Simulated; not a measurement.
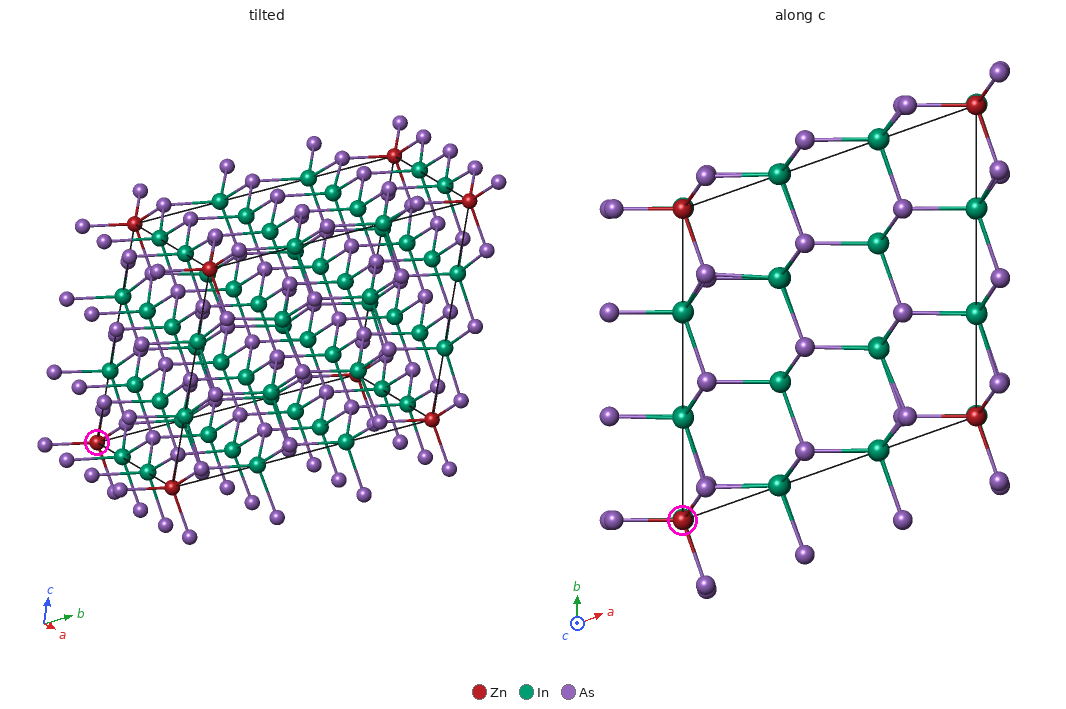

A ball-and-stick rendering, viewed slightly off an axis and along the c axis. Atoms at the boundary of the simulation cell (the box) are drawn once for each face, edge or corner they touch. Atoms just outside the outline that bond to atoms inside are added.

Lattice parameters: a = 12.85 Å, b = 12.85 Å, c = 12.85 Å, α = 60.00°, β = 60.00°, γ = 60.00°.

The composition is ZnIn$_{26}$As$_{27}$.

Q: State the lattice type.

A: Face-centred cubic.

Q: One atom is circled. What is it, and what surrounds it?

A: It is the only zinc atom in the cell, bonded to four As in a tetrahedral arrangement at about 2.5 Å.

Q: What is In bonded to?

A: Four As in a tetrahedral arrangement at about 2.6 Å.

Q: What extended units do the bonds make?

A: The bonds build a three-dimensional framework.

Q: Coordination numbers?

A: Counting the bonds as drawn, the numbers of neighbours are As 4.

The structure comes from a structure as deposited in the Crystallography Open Database, repeated into a supercell with a point defect put in. The atoms were relaxed in a fixed cell with the program, DFT, PBE, plane-wave PAW, scalar-relativistic, frozen cores.

The run behind this (54 atoms in its input) needed 1.9 min of wall time on 4 threads of Intel Xeon 6975P-C (Granite Rapids), with a peak memory of 4.7 GiB. Command: `dft run input.yaml --threads 4 --pin off --max-ram 8192MiB --backend cpu --events-out ev --progress --plain --runs-dir out`. The host was shared, and the program was a development build.
